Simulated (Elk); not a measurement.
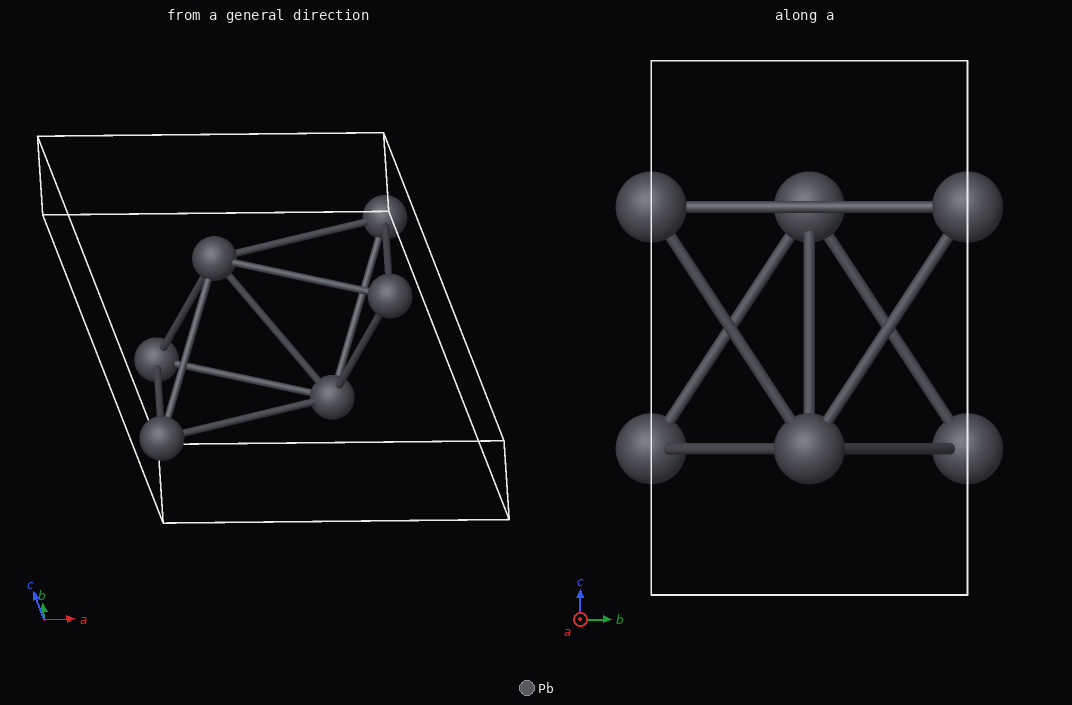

A ball-and-stick rendering, viewed from a general direction and along the a axis. Atoms at the boundary of the conventional unit cell (the box) are drawn once for each face, edge or corner they touch.

Unit-cell dimensions: a = 6.08 Å, b = 3.50 Å, c = 6.28 Å, α = 90.00°, β = 109.69°, γ = 90.00°.

Bond cut-offs: Pb–Pb up to 3.56 Å (cut-off distances).

Question: What is the number of atoms per cell?

Answer: 4 (lead), counting shared atoms by their share.

Question: Give the crystal system and centring.

Answer: Base-centred monoclinic.

Question: Assign the space group.

Answer: C2/m (No. 12), with Pb on 4i.

Starting structure: a structure listed in the Materials Project. The cell was then strained or its atoms displaced on purpose. Elk was used for an electronic-structure calculation on it.

Timing: the Elk run behind this (2 atoms in its input) took 60 s on one thread of Intel Xeon Platinum 8488C (Sapphire Rapids). The command was `OMP_NUM_THREADS=1 elk`. The host was shared, so the time is rough.
